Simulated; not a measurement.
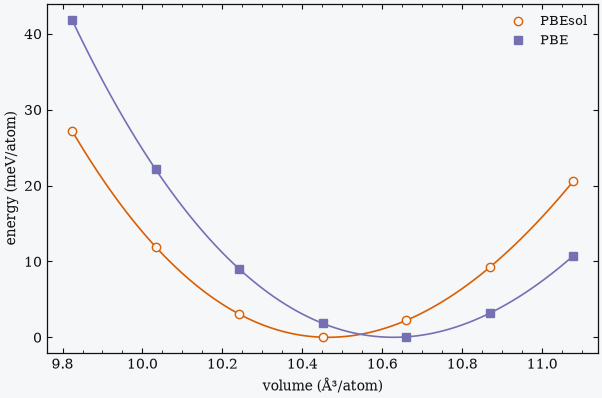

The figure shows the energy against volume, with one curve for each functional, for AlN (space group P6_3mc).

Method: plane-wave DFT, no spin polarisation; energies at scaled volumes of the given cell, shape and fractions fixed, counted from the fit's minimum, third-order Birch-Murnaghan fit. All runs: no spin polarisation.

- k mesh: 10×10×6
- occupations: Fermi–Dirac
- smearing width: 0.05 eV

Settings that differ: PBEsol: density cutoff 1680 eV, wave cutoff 420 eV, potentials built-in PAW; PBE: density cutoff 4570 eV, wave cutoff 1140 eV, potentials PseudoDojo standard.

Tabulate the plotted points.

PBEsol:
```csv
volume (Å³/atom),energy (meV/atom)
9.82,27.21
10.03,11.93
10.24,3.06
10.45,0.02
10.66,2.23
10.87,9.25
11.08,20.60
```

PBE:
```csv
volume (Å³/atom),energy (meV/atom)
9.82,41.87
10.03,22.17
10.24,9.03
10.45,1.84
10.66,0.06
10.87,3.17
11.08,10.73
```

Note: the atomic fractions, and in a volume scan the shape, are frozen while scaling, which makes layered, chain and framework solids too stiff.

Wall times with 4 atoms in the input: PBEsol single point (7 runs), 1.3 to 1.8 s each; PBE single point (7 runs), 4.1 to 6.6 s each; PBEsol equation of state, 10 s; PBE equation of state, 34 s. They ran on 2 threads of Arm Neoverse V2. Each time covers all that its run computed. The hosts were shared, so the times are rough. The program was a development build.
